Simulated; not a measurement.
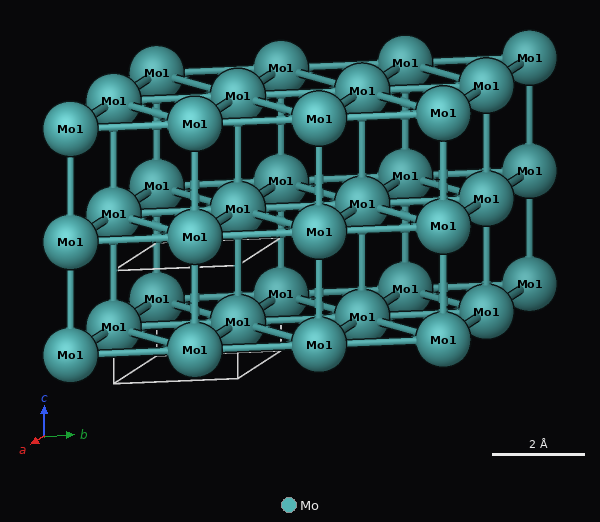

Figure 1. The input geometry of run 1 (ball-and-stick view of the cell of the calculation, repeated 2 × 3 × 3, seen slightly off an axis; atoms are numbered from 1 in the order of the input). An atom can appear more than once, as a periodic image. Near neighbours in the periodic cell (some may lie outside the picture): Mo has 8 Mo at 2.53 to 2.75 Å.

# What a change does: single-point calculation on Mo

System: Mo (P6/mmm, 1 atom in the cell).
Method of run 1: DFT, r2SCAN, plane waves, PAW, no spin polarisation.

The structure derives from a Materials Project entry. Text and figures count atoms from 1; the logs count them from 0 in places.

**The input, run 1**
```yaml
crystal:
  lattice:
    - [2.7488179299, 0.0, 0.0]
    - [-1.374408965, 2.3805461577, 0.0]
    - [0.0, 0.0, 2.5339005442]
  atoms:
    - { symbol: Mo, position: [0.0, 0.0, 0.5] }
basis:
  ecutwfc: 500
kpoints:
  mp_grid: { grid: [18, 18, 16] }
hamiltonian:
  xc: r2scan
scf:
  occupations: { method: gaussian, width: 0.1 }
  mixing: { preconditioner: kerker_dos }
output:
  forces: true
  eigenvalues: true
  stress: true
```

Launched with:
```bash
dft run input.yaml --threads 2 --pin off --max-ram 5120MiB --backend cpu --events-out ev --progress --plain --runs-dir out
```

Hardware: 2 threads of Arm Neoverse V1, 24 GiB of memory available, shared host.

**Output, shortened to warnings, some set-up lines, iterations and results (run 1)**
```
Basis set: ecut = 500 eV, 405 PW (Γ), exchange–correlation on 96×96×80 points (64 copies of the dense FFT grid, shifted against one another)
Symmetry: 24 space group operations
k-points: 333 of 5184
Initial density: superposition of atomic densities (neutral atoms: chi_scale 0, normalization atom), corrected by the library's trained network
[...]
SCF iter   1: F=—  HF=-4966.661111 eV  |F-HF|=—  |Δ(HF+E_count)|=         —  Δρ=1.21e-2  dr2=1.45e-2  dr2_τ=1.50e-2  ethr=1.77e-3  ⟨swp⟩=5.0  Hψ=22559  notcnv=0
SCF iter   2: F=—  HF=-4966.661625 eV  |F-HF|=—  |Δ(HF+E_count)|=   5.14e-4  Δρ=7.30e-3  dr2=5.17e-3  dr2_τ=1.52e-4  ethr=1.03e-4  ⟨swp⟩=1.1  Hψ=6471  notcnv=0
SCF iter   3: F=—  HF=-4966.660927 eV  |F-HF|=—  |Δ(HF+E_count)|=   6.98e-4  Δρ=8.97e-4  dr2=8.33e-5  dr2_τ=2.15e-6  ethr=3.69e-5  ⟨swp⟩=2.9  Hψ=5925  notcnv=0
SCF iter   4: F=—  HF=-4966.660994 eV  |F-HF|=—  |Δ(HF+E_count)|=   6.71e-5  Δρ=2.83e-4  dr2=6.72e-6  dr2_τ=1.45e-6  ethr=5.95e-7  ⟨swp⟩=2.6  Hψ=6011  notcnv=0
SCF iter   5: F=—  HF=-4966.660999 eV  |F-HF|=—  |Δ(HF+E_count)|=   5.53e-6  Δρ=7.89e-5  dr2=7.24e-7  dr2_τ=9.11e-8  ethr=4.80e-8  ⟨swp⟩=2.6  Hψ=5648  notcnv=0
SCF iter   6: F=-4966.661000 eV  HF=-4966.661000 eV  |F-HF|=4.30e-9  |Δ(HF+E_count)|=   5.66e-7  Δρ=1.70e-5  dr2=3.75e-8  dr2_τ=3.95e-9  ethr=7.14e-10  ⟨swp⟩=6.2  Hψ=18271  …
SCF 1 converged in 6 iterations: F = -4966.661000 eV  dr2 = 3.75e-8
SCF converged after 6 iterations
Free energy (F): -4966.661000 eV
Harris-Foulkes:  -4966.661000 eV  (|F-HF|=4.30e-9)
Internal energy: -4966.655938 eV  (E = F + TS)
E sigma→0 (E₀):  -4966.658469 eV
Entropy (-TS):   -0.005062 eV (-5.062 meV/atom)
Fermi energy:    19.539137 eV
--- Per-component energies (eV) ---
  E_band       = -84.938564
  E_kinetic    = 440.901300
  E_local      = -859.164618  (includes V_loc(G=0)·N_el)
  E_nonlocal   = 144.190397
  E_hartree    = 286.626599
  E_xc         = -178.026658
  E_vxc        = -255.722344  (∫ρ·V_xc dr)
  E_paw        = -3217.866215  (= ΣΔE_a)
  E_vpaw       = -145.460997  (= ΣTr[D̂ρ^β])
  E_aug_tail   = 0.000003  (compensation charges beyond the density's cutoff)
  E_vtau       = 17.061294  (kinetic-family band-sum trace: ∫τ·v_τ [+ j·A + Jᵃ·Aᵃ] dr)
  E_ewald      = -1583.095542
  E_core_change = -0.221204  (= ΣΔE_core)
  E_smearing   = -0.005062  (= −TS)
  E_closure    = 0.000000  (closes the sum)
  Σ components = -4966.661000   (vs F -4966.661000, Δ=0.00e0)
--- Forces (eV/Å), atoms counted from 1 ---
  atom   1  Mo     0.00000000     0.00000000     0.00000000
  max |Σ_I F_I| component: 1.64e-32 eV/Å
--- Stress (GPa, compression-positive) ---
        0.006186       0.000000       0.000000
        0.000000       0.006186       0.000000
        0.000000       0.000000      -0.010045
  P = ⅓ Tr σ = 0.0008 GPa (0.008 kbar)
```

For run 2 the input was changed thus:
```diff
-    - [2.7488179299, 0.0, 0.0]
-    - [-1.374408965, 2.3805461577, 0.0]
-    - [0.0, 0.0, 2.5339005442]
+    - [2.7355103972, 0.0, 0.0]
+    - [-1.3677551986, 2.3690214963, 0.0]
+    - [0.0, 0.0, 2.5551807]
-  mp_grid: { grid: [18, 18, 16] }
+  mp_grid: { grid: [6, 6, 8] }
-  mixing: { preconditioner: kerker_dos }
```

What does this change do to the results?

With the same functional and potentials, run 2 lies 9.7 meV per atom higher (other lines of the input change too). The pressure goes from 0.00 to 1.62 GPa. The volume per atom goes from 16.58 to 16.56 Å³. The number of SCF iterations is the same. The irreducible k-points go from 333 to 35.

**Output, shortened to warnings, some set-up lines, iterations and results (run 2)**
```
Basis set: ecut = 500 eV, 405 PW (Γ), exchange–correlation on 80×80×80 points (64 copies of the dense FFT grid, shifted against one another)
Symmetry: 24 space group operations
k-points: 35 of 288
Initial density: superposition of atomic densities (neutral atoms: chi_scale 0, normalization atom), corrected by the library's trained network
[...]
SCF iter   1: F=—  HF=-4966.649882 eV  |F-HF|=—  |Δ(HF+E_count)|=         —  Δρ=1.42e-2  dr2=1.81e-2  dr2_τ=1.67e-2  ethr=1.77e-3  ⟨swp⟩=5.1  Hψ=2366  notcnv=0
SCF iter   2: F=—  HF=-4966.650347 eV  |F-HF|=—  |Δ(HF+E_count)|=   4.65e-4  Δρ=6.08e-3  dr2=1.56e-3  dr2_τ=5.70e-4  ethr=1.29e-4  ⟨swp⟩=2.8  Hψ=939  notcnv=0
SCF iter   3: F=—  HF=-4966.651118 eV  |F-HF|=—  |Δ(HF+E_count)|=   7.71e-4  Δρ=2.56e-3  dr2=2.86e-4  dr2_τ=2.67e-5  ethr=1.12e-5  ⟨swp⟩=1.0  Hψ=384  notcnv=0
SCF iter   4: F=—  HF=-4966.651322 eV  |F-HF|=—  |Δ(HF+E_count)|=   2.04e-4  Δρ=1.98e-4  dr2=3.03e-6  dr2_τ=7.90e-7  ethr=2.04e-6  ⟨swp⟩=2.8  Hψ=621  notcnv=0
SCF iter   5: F=—  HF=-4966.651322 eV  |F-HF|=—  |Δ(HF+E_count)|=   3.45e-7  Δρ=5.40e-5  dr2=2.56e-7  dr2_τ=4.40e-8  ethr=2.17e-8  ⟨swp⟩=2.5  Hψ=606  notcnv=0
SCF iter   6: F=-4966.651322 eV  HF=-4966.651322 eV  |F-HF|=9.09e-11  |Δ(HF+E_count)|=   5.23e-8  Δρ=8.52e-6  dr2=7.61e-9  dr2_τ=1.13e-9  ethr=7.14e-10  ⟨swp⟩=5.1  Hψ=1828  …
SCF 1 converged in 6 iterations: F = -4966.651322 eV  dr2 = 7.61e-9
SCF converged after 6 iterations
Free energy (F): -4966.651322 eV
Harris-Foulkes:  -4966.651322 eV  (|F-HF|=9.09e-11)
Internal energy: -4966.643956 eV  (E = F + TS)
E sigma→0 (E₀):  -4966.647639 eV
Entropy (-TS):   -0.007367 eV (-7.367 meV/atom)
Fermi energy:    19.654130 eV
--- Per-component energies (eV) ---
  E_band       = -84.475304
  E_kinetic    = 440.988334
  E_local      = -858.118428  (includes V_loc(G=0)·N_el)
  E_nonlocal   = 144.100321
  E_hartree    = 286.350566
  E_xc         = -178.084574
  E_vxc        = -255.757227  (∫ρ·V_xc dr)
  E_paw        = -3217.848309  (= ΣΔE_a)
  E_vpaw       = -145.425076  (= ΣTr[D̂ρ^β])
  E_aug_tail   = 0.000003  (compensation charges beyond the density's cutoff)
  E_vtau       = 17.034330  (kinetic-family band-sum trace: ∫τ·v_τ [+ j·A + Jᵃ·Aᵃ] dr)
  E_ewald      = -1583.810666
  E_core_change = -0.221204  (= ΣΔE_core)
  E_smearing   = -0.007367  (= −TS)
  E_closure    = 0.000000  (closes the sum)
  Σ components = -4966.651322   (vs F -4966.651322, Δ=0.00e0)
--- Forces (eV/Å), atoms counted from 1 ---
  atom   1  Mo    -0.00000000     0.00000000     0.00000000
  max |Σ_I F_I| component: 3.29e-32 eV/Å
--- Stress (GPa, compression-positive) ---
        1.072512       0.000000      -0.000000
        0.000000       1.072512       0.000000
       -0.000000       0.000000       2.724333
  P = ⅓ Tr σ = 1.6231 GPa (16.231 kbar)
```

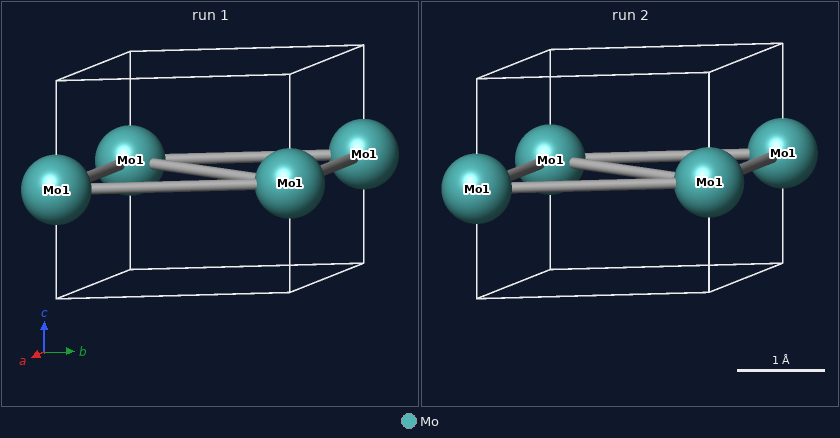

Figure 2. The two input geometries at one scale (ball-and-stick view of the cell of the calculation, seen slightly off an axis). No atom moves by more than 0.005 Å relative to the cell. The drawn cell changes as follows: a = b 2.749 → 2.736 Å (−0.5 %), c 2.534 → 2.555 Å (+0.8 %); the volume changes by −0.1 %. Among the contacts that change: Mo1–Mo1 2.534 → 2.555 Å.

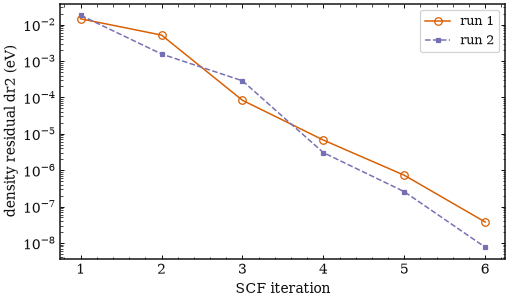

Figure 3. Convergence of the two runs: density residual dr2 against the SCF iteration. Run 1 takes 6 iterations in all, and run 2 takes 6.

**The two runs side by side**

| quantity | run 1 | run 2 |
| --- | --- | --- |
| outcome | converged | converged |
| free energy per atom (eV) | −4966.6610 | −4966.6513 |
| energy per atom, smearing taken to zero (eV) | −4966.6585 | −4966.6476 |
| gap on the mesh (eV) | 0.00 | 0.00 |
| pressure (GPa) | 0.00 | 1.62 |
| volume per atom (Å³) | 16.58 | 16.56 |
| largest force (eV/Å) | 0.000 | 0.000 |
| SCF iterations | 6 | 6 |
| irreducible k-points | 333 | 35 |
| plane waves at Γ | 405 | 405 |
| wall time (shared host) | 4.5 s | 0.91 s |
